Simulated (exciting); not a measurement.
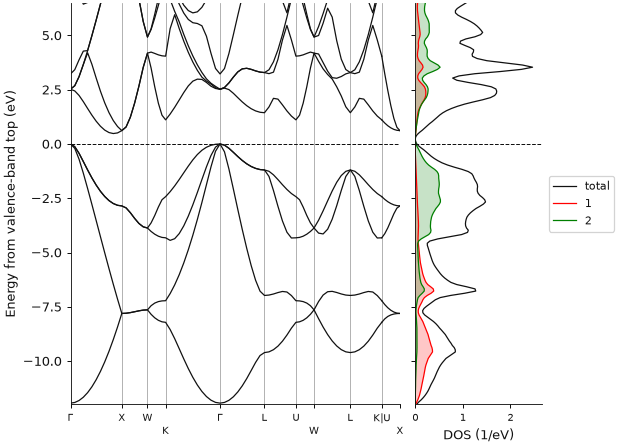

Band structure and density of states. Energies are counted from the top of the valence band. The partial curves are projected inside the muffin-tin spheres; the rest of the total lies in parts that aren't drawn and between the spheres.

System: diamond-type Si, space group Fd-3m, 2 atoms in the primitive cell; cubic a = 5.444 Å.

Level of theory: PBEsol, all-electron LAPW+lo, shipped species files, valence relativity iora*, no spin polarisation, no spin-orbit coupling, 8×8×8 k mesh, Fermi-Dirac smearing of 0.05 eV; code exciting.

The numbered curves are projections. Which is which? The candidates: Si p, Si s.

Answer. 1 is Si s; 2 is Si p.

What does the band structure say about the gap?

Answer. The material is gapped. The gap along this path is 0.48 eV and indirect, from the valence-band top at Γ to the conduction-band bottom between Γ and X; the smallest direct gap is 2.52 eV, at Γ.

LDA, GGA and most meta-GGA functionals understate gaps.

Timing: the PBEsol band structure behind this (2 atoms in its input) took 39 s on one thread of Arm Neoverse V1. The command was `OMP_NUM_THREADS=1 exciting_smp`. The host was shared with other jobs.
